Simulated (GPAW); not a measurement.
# MgSe (F-43m) in GPAW: single point with PBE

Aim: the single point of MgSe with PBE.

Program: GPAW 26.7.0. These are calculated values, not measurements. Logs are shortened: lines on timing, memory, paths and dates and some standing lists are left out, and cuts for length are marked. The log counts tension as positive stress, the text compression.

### 1 The crystal as given

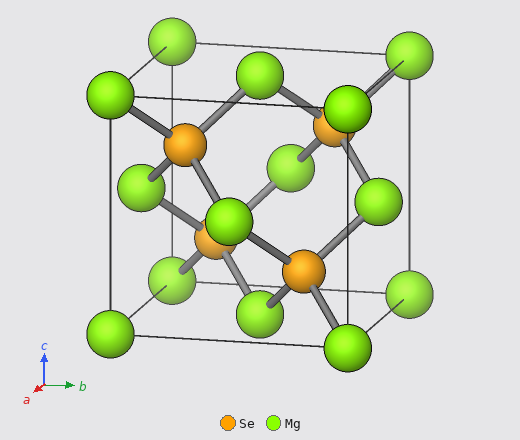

The structure, seen slightly off an axis (selenium orange, magnesium green).

The cell comes from a database or a generator and needn't be the stable form of this composition.

### 2 Single point, PBE

run.py reads:

```python
from ase import Atoms
from ase.dft.bandgap import bandgap
from ase.io import write
from ase.units import GPa
from gpaw import GPAW, PW

atoms = Atoms(['Se', 'Mg'],
              cell=[[0.0, 2.9689276942, 2.9689276942],
                    [2.9689276942, 0.0, 2.9689276942],
                    [2.9689276942, 2.9689276942, 0.0]],
              scaled_positions=[[0.75, 0.75, 0.75],
                                [0.0, 0.0, 0.0]],
              pbc=True)

calc = GPAW(mode=PW(600),
            xc='PBE',
            kpts={'size': (6, 6, 6), 'gamma': True},
            occupations={'name': 'fermi-dirac', 'width': 0.05},
            nbands=16,
            maxiter=120,
            txt='gpaw.txt')
atoms.calc = calc
energy = atoms.get_potential_energy()
forces = atoms.get_forces()
stress = atoms.get_stress()
calc.write('gs.gpw')
write('result.traj', atoms)
print(f'Energy: {energy:.6f} eV')
print('Forces (eV/A):')
print(forces.round(4))
print('Stress (GPa):', (stress / GPa).round(3))
print('Fermi level:', round(calc.get_fermi_level(), 4), 'eV')
print(f'Gap: {bandgap(calc)[0]:.4f} eV, direct: {bandgap(calc, direct=True)[0]:.4f} eV')
```

Potentials or basis: GPAW PAW data sets (gpaw-data 1.2.1), pw.

Launch:

```console
> OMP_NUM_THREADS=1 python run.py
```

gpaw.txt:

```text
__  _  _
 | _ |_)|_||  |
 |__||  | ||/\| - 26.7.0

Input parameters:
  mode=PW(ecut=600.0),
  kpts=MonkhorstPack(size=(6, 6, 6), gamma=True),
  maxiter=120,
  nbands=16,
  occupations=Occupations(name='fermi-dirac', width=0.05),
  xc=XC(name='PBE')

Diagonalizing LCAO Hamiltonian
Converting LCAO to pw mode

                     Se

       Mg

Atoms  # Å, Bohr magnetons
|   | symbol |        x |        y |        z |    initial magnetic moments |
|---|--------|----------|----------|----------|-----------------------------|
| 0 |     Se | 4.453392 | 4.453392 | 4.453392 | ( 0.0000,  0.0000,  0.0000) |
| 1 |     Mg | 0.000000 | 0.000000 | 0.000000 | ( 0.0000,  0.0000,  0.0000) |

Unit cell  # Å
| periodic |        x |        y |        z |  lengths |    angles |
|----------|----------|----------|----------|----------|-----------|
|      yes | 0.000000 | 2.968928 | 2.968928 | 4.198698 | 60.000000 |
|      yes | 2.968928 | 0.000000 | 2.968928 | 4.198698 | 60.000000 |
|      yes | 2.968928 | 2.968928 | 0.000000 | 4.198698 | 60.000000 |

Number of symmetries: 24
Symmetry operations  # r_c * U_cc + t_c -> r_c
|    | kind |            matrix            |
|----|------|------------------------------|
|  0 |  E   |  1, 0, 0,  0, 1, 0,  0, 0, 1 |
|  1 |  σ   |  1, 0, 0,  0, 0, 1,  0, 1, 0 |
|  2 |  σ   |  1, 0,-1,  0, 1,-1,  0, 0,-1 |
|  3 |  C3  |  1, 0,-1,  0, 0,-1,  0, 1,-1 |
|  4 |  C3  |  1,-1, 0,  0,-1, 1,  0,-1, 0 |
|  5 |  σ   |  1,-1, 0,  0,-1, 0,  0,-1, 1 |
|  6 |  σ   |  0, 1, 0,  1, 0, 0,  0, 0, 1 |
|  7 |  C3  |  0, 1, 0,  0, 0, 1,  1, 0, 0 |
|  8 |  C2  |  0, 1,-1,  1, 0,-1,  0, 0,-1 |
|  9 |  S4  |  0, 1,-1,  0, 0,-1,  1, 0,-1 |
| 10 |  C3  |  0, 0, 1,  1, 0, 0,  0, 1, 0 |
| 11 |  σ   |  0, 0, 1,  0, 1, 0,  1, 0, 0 |
| 12 |  S4  |  0, 0,-1,  1, 0,-1,  0, 1,-1 |
| 13 |  C3  |  0, 0,-1,  0, 1,-1,  1, 0,-1 |
| 14 |  S4  |  0,-1, 1,  1,-1, 0,  0,-1, 0 |
| 15 |  C2  |  0,-1, 1,  0,-1, 0,  1,-1, 0 |
| 16 |  C3  |  0,-1, 0,  1,-1, 0,  0,-1, 1 |
| 17 |  S4  |  0,-1, 0,  0,-1, 1,  1,-1, 0 |
| 18 |  S4  | -1, 1, 0, -1, 0, 1, -1, 0, 0 |
| 19 |  C3  | -1, 1, 0, -1, 0, 0, -1, 0, 1 |
| 20 |  C3  | -1, 0, 1, -1, 1, 0, -1, 0, 0 |
| 21 |  S4  | -1, 0, 1, -1, 0, 0, -1, 1, 0 |
| 22 |  σ   | -1, 0, 0, -1, 1, 0, -1, 0, 1 |
| 23 |  C2  | -1, 0, 0, -1, 0, 1, -1, 1, 0 |

BZ-sampling:
  Number of BZ points: 216
  Number of IBZ points: 16

  Monkhorst-Pack size: [6, 6, 6]
  Monkhorst-Pack shift: [0.08333333333333333, 0.08333333333333333, 0.08333333333333333]

K-points  # in reciprocal-cell coordinates
|     |                                coordinates |     weight |
|-----|--------------------------------------------|------------|
|   0 | (  0.00000000,   0.00000000,   0.00000000) | 0.00462963 |
|   1 | (  0.16666667,   0.16666667,   0.00000000) | 0.02777778 |
|   2 | (  0.16666667,   0.16666667,   0.16666667) | 0.03703704 |
|   3 | (  0.33333333,   0.16666667,   0.16666667) | 0.05555556 |
|   4 | (  0.33333333,   0.33333333,  -0.33333333) | 0.05555556 |
|   5 | (  0.33333333,   0.33333333,   0.00000000) | 0.02777778 |
|   6 | (  0.33333333,   0.33333333,   0.16666667) | 0.11111111 |
|   7 | (  0.33333333,   0.33333333,   0.33333333) | 0.03703704 |
|   8 | (  0.50000000,   0.33333333,  -0.33333333) | 0.11111111 |
|   9 | (  0.50000000,   0.33333333,  -0.16666667) | 0.05555556 |
| ... |                                            |            |
|  15 | (  0.50000000,   0.50000000,   0.50000000) | 0.01851852 |

Plane wave coefficients: 1807
Cutoff: 600.0 eV

Spin-components: 1 (collinear spins)
Bands:           16
Projectors:      10
Spin-degeneracy: 2
Datatype:        complex128

Parallelization:
  kpt:    1
  domain: 1
  band:   1

Density:
  Valence electrons: 16.0
  Components: 1
  Grid points: [24 24 24]
  Charge: 0.0  # |e|

Potential:
  Grid points: [24 24 24]

species:
  Se:
    name:    Selenium
    Z:       34.0
    valence: 6
    core:    28
    charge:  0.0  # [|e|]
    compensation charges:
      type: gauss
      rc: 0.27  # [Å]
      lmax: 2
    cutoffs:
      filter: 1.77  # [Å]
      core: 2.67  # [Å]
    projectors
    | kind |    occ | energy [eV] | rcut [Å] |
    |------|--------|-------------|----------|
    |   4s |  2.000 |     -17.277 |    0.847 |
    |   4p |  4.000 |      -6.512 |    1.005 |
    |    s |        |       9.935 |    0.847 |
    |    p |        |      20.699 |    1.005 |
    |    d |        |       0.000 |    0.847 |

    Using partial waves for Se as LCAO basis

  Mg:
    name:    Magnesium
    Z:       12.0
    valence: 10
    core:    2
    charge:  0.0  # [|e|]
    compensation charges:
      type: gauss
      rc: 0.33  # [Å]
      lmax: 2
    cutoffs:
      filter: 1.86  # [Å]
      core: 0.54  # [Å]
    projectors
    | kind |    occ | energy [eV] | rcut [Å] |
    |------|--------|-------------|----------|
    |   2s |  2.000 |     -79.840 |    1.090 |
    |   3s |  2.000 |      -4.705 |    1.090 |
    |   2p |  6.000 |     -46.613 |    1.085 |
    |   3p |  0.000 |      -1.330 |    1.085 |
    |    d |        |       0.000 |    1.037 |

    Using partial waves for Mg as LCAO basis

Reference energy: -71553.177019  # eV

eigensolver:
  PPCG
  Converge bands: occupied
  niter=2

density mixing:
  MSR1-Mixer
  Pratt-step length: 0.05
  Maximum mixing coefficient: 0.75
  Old densities: 10
  SVD Regularization: 0.005
  Good broyden scale: 1.0
  Trust region scale: 1.0
  Backstep threshold: 4.0
  History deletion threshold: 6.0
  Fourier metric: weight=20.0, sigma=0.015

occupation numbers:
  Fermi-Dirac:
    width: 0.0500  # eV

poisson solver:
  ecut: 4800.0  # eV

xc functional:
  name: PBE with 2 nearest neighbor stencil

convergence criteria:
- Maximum [total energy] change in last 3 cyles: 0.0005 eV / valence electron
- Maximum integral of absolute [dens]ity change: 0.0001 electrons / valence electron
- Maximum integral of absolute [eigenst]ate change: 4e-08 eV^2 / valence electron
maximum number of iterations: 120

SCF iterations
|iter     | |      energy | eigst |  dens |
|---------|-|-------------|-------|-------|
|iter:   1| |   -7.869944 | -0.02 |       |
|iter:   2| |   -7.816045 | -1.86 | -1.11 |
|iter:   3| |   -7.609187 | -1.61 | -1.15 |
|iter:   4| |   -7.616013 | -3.32 | -1.77 |
|iter:   5| |   -7.617553 | -3.72 | -2.20 |
|iter:   6| |   -7.617574c| -5.51 | -3.28 |
|iter:   7| |   -7.617578c| -6.49 | -3.69 |
|iter:   8| |   -7.617578c| -7.85c| -4.90c|

Converged in 8 steps
Energy contributions relative to reference atoms: (reference = -71553.177019)

Energy contributions:
  Kinetic:          10.344589
  Coulomb:          -9.221788
  Zero:             -0.045953
  External:          0.000000
  Xc:               -8.694426
  Entropy:          -0.000000
  Spinorbit:         0.000000
  ----------------------------
  Free energy:      -7.617578
  Extrapolated:     -7.617578

dipole moment: (-5.343618, -5.343618, -5.343618)  # |e|*Ang

Fermi level: 3.028
Eigenvalues  # (at kpt = [0.000, 0.000, 0.000])
| band index |      eig [eV] | occ [0-2] |
|------------|---------------|-----------|
|          0 |       -72.443 |     2.000 |
|          1 |       -39.221 |     2.000 |
|          2 |       -39.221 |     2.000 |
|          3 |       -39.221 |     2.000 |
|          4 |        -9.568 |     2.000 |
|          5 |         2.037 |     2.000 |
[... 8 lines left out ...]
|         14 |        13.791 |     0.000 |
|         15 |        14.613 |     0.000 |

Gap: 2.676 eV
Transition (v -> c):
  (s=0, k=0, n=7, [0.00, 0.00, 0.00]) -> (s=0, k=0, n=8, [0.00, 0.00, 0.00])
No difference between direct/indirect transitions

Forces  # eV/Ang
|        x |        y |       z |
|----------|----------|---------|
|  0.00000 | -0.00000 | 0.00000 |  # Se   0
| -0.00000 | -0.00000 | 0.00000 |  # Mg   1

Stress tensor  # eV/Ang^3
|         x |         y |         z |
|-----------|-----------|-----------|
| -0.008424 |  0.000000 |  0.000000 |
|  0.000000 | -0.008424 |  0.000000 |
|  0.000000 |  0.000000 | -0.008424 |

# Writing to gs.gpw (mode='')
```

stdout:

```text
Energy: -7.617578 eV
Forces (eV/A):
[[ 0. -0.  0.]
 [-0. -0.  0.]]
Stress (GPa): [-1.35 -1.35 -1.35  0.    0.    0.  ]
Fermi level: 3.0279 eV
Gap: 2.6762 eV, direct: 2.6762 eV
```

It took 29 s on 1 thread of Intel Xeon at 2.50GHz (Skylake/Cascade Lake), shared host; peak memory 0.14 GiB.

Results:

| Item | Value |
| --- | --- |
| Free energy | -7.6176 eV |
| Pressure | 1.3 GPa |
| Band gap on the k mesh | 2.68 eV, direct |

Levels at points of the mesh, in eV from the valence-band top:
```csv
k point,band 6,band 7,band 8,band 9,band 10,band 11
"(0.00, 0.00, 0.00)",0.00,0.00,0.00,2.68,7.14,7.14
"(0.50, 0.50, 0.00)",-2.94,-1.11,-1.11,3.44,4.91,10.77
"(0.50, 0.50, 0.50)",-3.21,-0.37,-0.37,4.26,6.95,6.95
```

Caveat: the cutoff is short for stress and forces, so pressures can be off by a GPa or more. A hybrid or GW would open this gap; PBE tends to underestimate it.
